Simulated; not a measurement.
System: KTiS$_{2}$.

The calculation's input:

```
crystal:
  lattice:
    - [1.8312779503, 1.0572888175, 7.2968701469]
    - [-1.8312779503, 1.0572888175, 7.2968701469]
    - [0.0, -2.1145776351, 7.2968701469]
  atoms:
    - { symbol: K, position: [0.5, 0.5, 0.5] }
    - { symbol: Ti, position: [0.0, 0.0, 0.0], spin: 1.0 }
    - { symbol: S, position: [0.729474, 0.729474, 0.729474] }
    - { symbol: S, position: [0.270526, 0.270526, 0.270526] }
basis:
  ecutwfc: 420
kpoints:
  mp_grid: { grid: [12, 12, 12] }
hamiltonian:
  xc: pbe
scf:
  occupations: { method: gaussian, width: 0.1 }
  lower_state_search: "off"
output:
  forces: true
  stress: true
  eigenvalues: true
  populations: true
  write_density: true
  write_potential: true
  elf: true
  volumetric_format: npy
magnetization:
  spin_polarized: true
```

Launched as:

```sh
dft run input.yaml --threads 1 --pin off --max-ram 2560MiB --backend cpu --events-out ev --progress --plain --runs-dir out
```

Below, planes, directions and counts refer to the conventional cell (a = 3.66 Å, b = 3.66 Å, c = 21.89 Å, α = 90.00°, β = 90.00°, γ = 120.00°).

Space group R-3m; a structure from a database of computed crystals, not necessarily the ambient phase; spin-polarised.

Method: DFT PBE, scalar-relativistic, plane waves, PAW.

Q: Predict the valence pseudo-density, electron localisation function and spin density between the atoms.

A: Ti–S (2.52 Å): the density is about 0.39 e/Å³ at the midpoint; the ELF peaks at about 0.90 in the valence shell of S, 0.8 Å from its nucleus, and is about 0.50 at the midpoint.
K–S (3.10 Å): ρ at the midpoint is about 0.11 e/Å³; the ELF peaks at about 0.85 in the valence shell of S, 0.9 Å from its nucleus, and drops to about 0.05 between the two atoms; no localised pair shows between them.
The spin density sits on Ti: +0.7 μB (×3) in one cell of 12 atoms: parallel moments, as they must be, since the calculation's own cell holds one magnetic site. The cell of the calculation (4 atoms) carries 1.0 μB of net spin moment.

Q: Metal or insulator at this level of theory?

A: It has no gap at the Fermi level in this calculation; for some compounds with open d or f shells that is a failure of the functional, or of the magnetic order tried, and not a property.

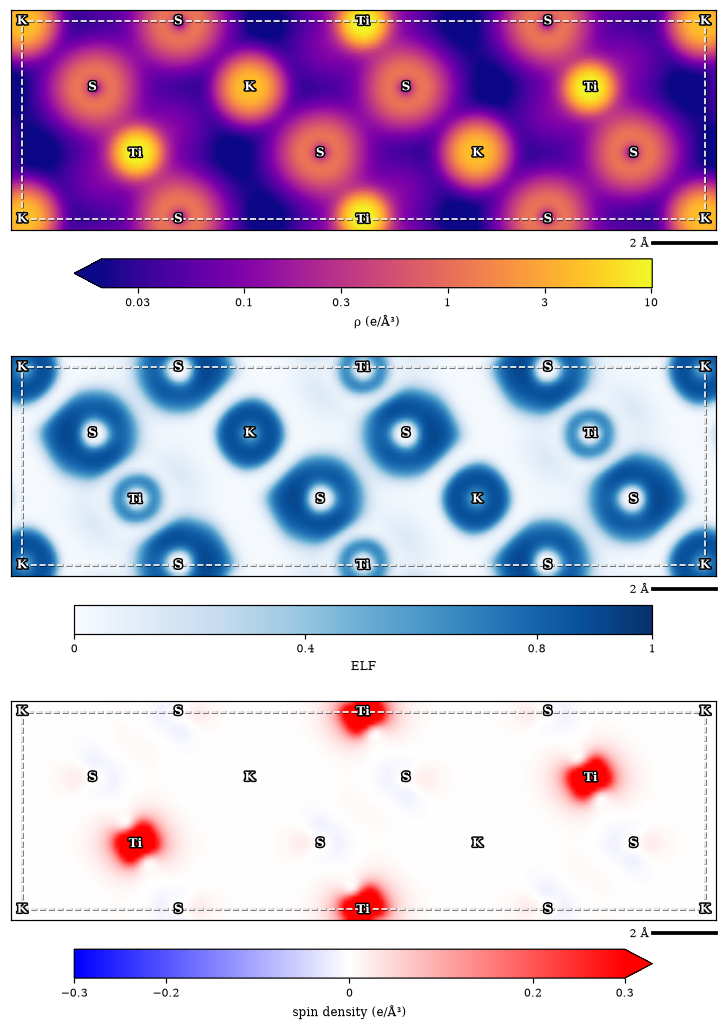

Computed valence pseudo-density, electron localisation function and spin density on the (110) plane of the conventional cell, in this order. 

The density is the valence pseudo-density of a PAW calculation; it isn't the true density close to the nuclei.

Run time: the PBE single point behind this (4 atoms in its input) took 68 s on one thread of Arm Neoverse V2, with a peak memory of 0.7 GiB. The host was shared with other jobs. The program was a development build.
